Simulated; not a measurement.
System: Al₂₅As₂₃ (cell with a defect).

Input file:

```
crystal:
  lattice:
    - [4.0416538597, 7.0003498317, 6.6411715163]
    - [-8.0833077195, 0.0, 6.6411715163]
    - [4.0416538597, -7.0003498317, 6.6411715163]
  atoms:
    - { symbol: Al, position: [0.1668983735, 0.5002317068, 0.3335650401] }
    - { symbol: Al, position: [0.5002317068, 0.8335650401, 0.6668983735] }
    - { symbol: Al, position: [0.3335650401, 0.6668983735, 0.0002317068] }
    - { symbol: Al, position: [0.3335650401, 0.1668983735, 0.5002317068] }
    - { symbol: Al, position: [0.1668983735, 0.0002317068, 0.8335650401] }
    - { symbol: Al, position: [0.5002317068, 0.3335650401, 0.1668983735] }
    - { symbol: Al, position: [0.8335650401, 0.6668983735, 0.5002317068] }
    - { symbol: Al, position: [0.6668983735, 0.5002317068, 0.8335650401] }
    - { symbol: Al, position: [0.0002317068, 0.8335650401, 0.1668983735] }
    - { symbol: Al, position: [0.6668983735, 0.0002317068, 0.3335650401] }
    - { symbol: Al, position: [0.0002317068, 0.3335650401, 0.6668983735] }
    - { symbol: Al, position: [0.8335650401, 0.1668983735, 0.0002317068] }
    - { symbol: Al, position: [0.3335650401, 0.5002317068, 0.6668983735] }
    - { symbol: Al, position: [0.6668983735, 0.8335650401, 0.0002317068] }
    - { symbol: Al, position: [0.5002317068, 0.6668983735, 0.3335650401] }
    - { symbol: Al, position: [0.5002317068, 0.1668983735, 0.8335650401] }
    - { symbol: Al, position: [0.3335650401, 0.0002317068, 0.1668983735] }
    - { symbol: Al, position: [0.6668983735, 0.3335650401, 0.5002317068] }
    - { symbol: Al, position: [0.0002317068, 0.6668983735, 0.8335650401] }
    - { symbol: Al, position: [0.8335650401, 0.5002317068, 0.1668983735] }
    - { symbol: Al, position: [0.1668983735, 0.8335650401, 0.5002317068] }
    - { symbol: Al, position: [0.8335650401, 0.0002317068, 0.6668983735] }
    - { symbol: Al, position: [0.1668983735, 0.3335650401, 0.0002317068] }
    - { symbol: Al, position: [0.0002317068, 0.1668983735, 0.3335650401] }
    - { symbol: Al, position: [0.2917682932, 0.6251016265, 0.4584349599] }
    - { symbol: As, position: [0.6251016265, 0.9584349599, 0.7917682932] }
    - { symbol: As, position: [0.4584349599, 0.7917682932, 0.1251016265] }
    - { symbol: As, position: [0.4584349599, 0.2917682932, 0.6251016265] }
    - { symbol: As, position: [0.2917682932, 0.1251016265, 0.9584349599] }
    - { symbol: As, position: [0.6251016265, 0.4584349599, 0.2917682932] }
    - { symbol: As, position: [0.9584349599, 0.7917682932, 0.6251016265] }
    - { symbol: As, position: [0.7917682932, 0.6251016265, 0.9584349599] }
    - { symbol: As, position: [0.1251016265, 0.9584349599, 0.2917682932] }
    - { symbol: As, position: [0.7917682932, 0.1251016265, 0.4584349599] }
    - { symbol: As, position: [0.1251016265, 0.4584349599, 0.7917682932] }
    - { symbol: As, position: [0.9584349599, 0.2917682932, 0.1251016265] }
    - { symbol: As, position: [0.4584349599, 0.6251016265, 0.7917682932] }
    - { symbol: As, position: [0.7917682932, 0.9584349599, 0.1251016265] }
    - { symbol: As, position: [0.6251016265, 0.7917682932, 0.4584349599] }
    - { symbol: As, position: [0.6251016265, 0.2917682932, 0.9584349599] }
    - { symbol: As, position: [0.4584349599, 0.1251016265, 0.2917682932] }
    - { symbol: As, position: [0.7917682932, 0.4584349599, 0.6251016265] }
    - { symbol: As, position: [0.1251016265, 0.7917682932, 0.9584349599] }
    - { symbol: As, position: [0.9584349599, 0.6251016265, 0.2917682932] }
    - { symbol: As, position: [0.2917682932, 0.9584349599, 0.6251016265] }
    - { symbol: As, position: [0.9584349599, 0.1251016265, 0.7917682932] }
    - { symbol: As, position: [0.2917682932, 0.4584349599, 0.1251016265] }
    - { symbol: As, position: [0.1251016265, 0.2917682932, 0.4584349599] }
  host:
    lattice:
      - [4.0416538597, 0.0, 0.0]
      - [-2.0208269299, 3.5001749158, 0.0]
      - [0.0, 0.0, 6.6411715163]
    atoms:
      - { symbol: Al, position: [0.3333333333, 0.6666666667, 0.0006951204] }
      - { symbol: Al, position: [0.6666666667, 0.3333333333, 0.5006951204] }
      - { symbol: As, position: [0.3333333333, 0.6666666667, 0.3753048796] }
      - { symbol: As, position: [0.6666666667, 0.3333333333, 0.8753048796] }
basis:
  ecutwfc: 420
  xc_grid: 2
kpoints:
  mp_grid: { grid: [2, 2, 2], shift: [0.5, 0.5, 0.5] }
hamiltonian:
  xc: pbe
scf:
  occupations: { method: gaussian, width: 0.01 }
output:
  forces: true
  stress: false
  eigenvalues: true
  charged_corrections:
    defect_position: [0.29176829, 0.62510163, 0.45843496]
    epsilon: [[11.246, 0.0, 0.0], [0.0, 11.246, 0.0], [0.0, 0.0, 12.0316]]
  write_density: true
  write_potential: true
  elf: true
  volumetric_format: npy
relax:
  adjacent_minimum: "off"
  f_tol: 0.025
  max_steps: 45
```

Run with:

```sh
dft run input.yaml --threads 4 --pin off --max-ram 6144MiB --backend cpu --events-out ev --progress --plain --runs-dir out
```

The fields are those of the relaxed geometry.

Computed with DFT PBE, scalar-relativistic, plane waves, PAW.

Predict the valence pseudo-density and electron localisation function between the atoms.

Answer. Al–As (2.48 Å): ρ is about 0.46 e/Å³ halfway; the ELF peaks at about 0.90 between the atoms.

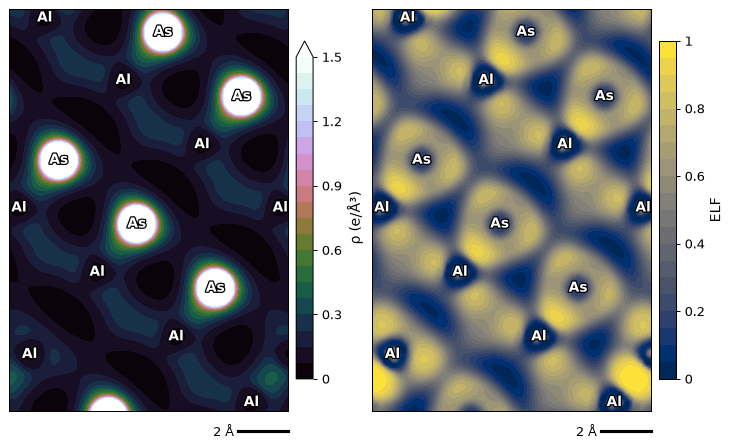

Computed valence pseudo-density and electron localisation function on the (11̄0) plane of the calculation cell, in this order. 

The density is the valence pseudo-density of a PAW calculation; it isn't the true density close to the nuclei.

Timing: a run of the PBE relaxation behind this (48 atoms in its input) needed 3.6 min of wall time on 4 threads of Arm Neoverse V1, with a peak memory of 2.8 GiB. The machine was shared, and the program was a development build.
